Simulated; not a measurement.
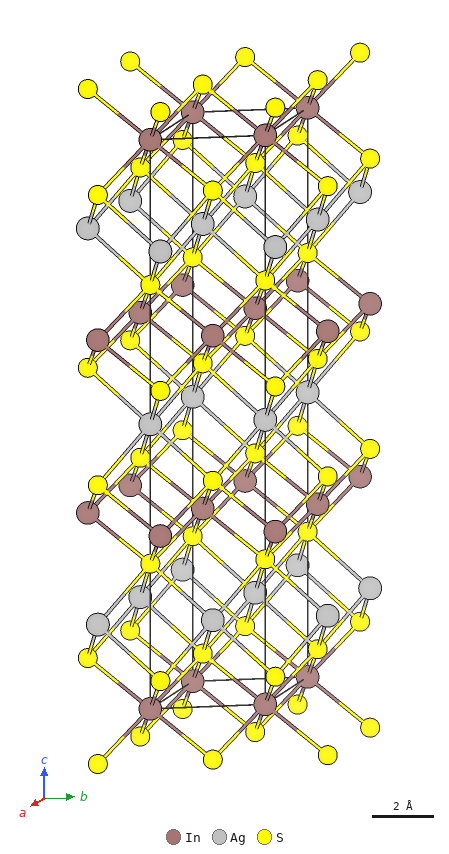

Ball-and-stick drawing of the structure, looking slightly off an axis. One conventional unit cell is outlined, and atoms on its boundary appear in each equivalent place. Every bond is drawn to its end, so some atoms lie outside the box.

InAgS2, α-NaFeO₂ type, space group R-3m (No. 166), a = 3.820 Å, b = 3.820 Å, c = 19.334 Å, α = 90.00°, β = 90.00°, γ = 120.00°. The structure comes from a structure as deposited in the Crystallography Open Database. Earlier steps of the study may have refined or changed the cell and positions. An electronic-structure calculation with the program was run on it.

This one geometry was computed with an electronic-structure code (DFT, plane waves, PAW) at four levels of theory: PBE with spin-orbit coupling, PBEsol, r2SCAN and PBE.

Question: Which level gives the highest pressure at this volume, and what does that say about its equilibrium volume?

Answer: Highest: PBE with spin-orbit coupling (0.0 GPa) and PBE (0.0 GPa), which points to the largest equilibrium volume. Lowest, with the smallest volume: PBEsol (-4.1 GPa). Levels within 0.5 GPa of each other can't be told apart.

Question: How does the band gap change with the level of theory?

Answer: PBEsol: a gap of 0.06 eV, indirect; PBE with spin-orbit coupling: a gap of 0.11 eV, indirect; PBE: a gap of 0.11 eV, indirect; r2SCAN: a gap of 0.36 eV, indirect.

Question: Collect the results in a table.

Answer:
| level | cutoff (eV) | k-mesh of the run's cell | gap (eV) | pressure (GPa) |
| --- | --- | --- | --- | --- |
| PBE with spin-orbit coupling | 420 | 12×12×12 | 0.11 | 0.0 |
| PBEsol | 420 | 12×12×12 | 0.06 | -4.1 |
| r2SCAN | 500 | 12×12×12 | 0.36 | -1.9 |
| PBE | 420 | 12×12×12 | 0.11 | 0.0 |

Gaps are taken on the k-mesh, the band path or extra points of each run.

Wall-clock times with 4 atoms in the input: PBE single point, 59 s; PBEsol single point, 60 s; r2SCAN single point, 86 s; PBE single point with spin-orbit coupling, 1.9 min. They ran on one thread (processor not recorded). Launch command: `dft run input.yaml --threads 1 --pin off --max-ram 2560MiB --backend cpu --events-out ev --progress --plain --runs-dir out`. Each time covers all that its run computed. The program was a development build.
